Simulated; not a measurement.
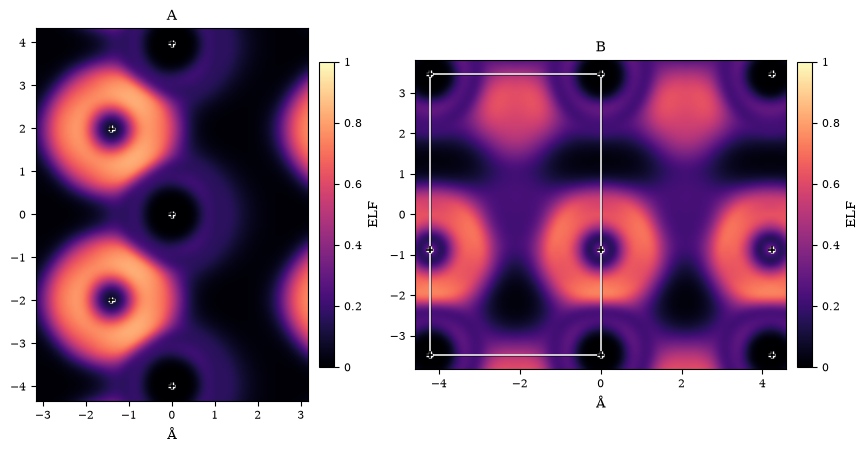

The ELF of 2 systems, each on a plane through atoms (crosses mark nuclei in the plane).

Theory: DFT PBEsol, scalar-relativistic, plane waves, PAW.

System 1: ZnSe, the (101) plane of the conventional cell. Space group F-43m; a cell that goes back to a database of computed crystals (as listed there, or changed since), not necessarily the ambient phase.

System 2: InAs, the (100) plane of the conventional cell. Space group P6₃mc; a structure from a database of computed crystals, not necessarily the ambient phase; changed on purpose from its base cell (equal strain along all axes, cell held, atoms relaxed: -1.5 %); computed pressure about 3 GPa in this cell.

```yaml
crystal:
  lattice:
    - [4.23014, 0.00000, 0.00000]
    - [-2.11507, 3.66341, 0.00000]
    - [0.00000, 0.00000, 6.95185]
  atoms:
    - { symbol: In, position: [0.66667, 0.33333, 0.50068] }
    - { symbol: In, position: [0.33333, 0.66667, 0.00068] }
    - { symbol: As, position: [0.66667, 0.33333, 0.87482] }
    - { symbol: As, position: [0.33333, 0.66667, 0.37482] }
```

Which map belongs to which system?

Panel A is system 1, ZnSe: the plane holds Zn and Se. Zn–Se (2.44 Å): the ELF is about 0.60 at the midpoint. Panel B is system 2, InAs: the plane holds In and As. In–As (2.60 Å): the ELF peaks at about 0.75 between the atoms.

Wall times: PBEsol cell relaxation (2 atoms), 11 s on one thread of Intel Xeon 6975P-C (Granite Rapids); PBEsol relaxation (4 atoms), 57 s on one thread of Intel Xeon Platinum 8259CL (Skylake/Cascade Lake). Launch command: `dft run input.yaml --threads 1 --pin off --max-ram 2560MiB --backend cpu --events-out ev --progress --plain --runs-dir out`. This isn't a like-for-like benchmark. The hosts were shared, and the program was a development build.
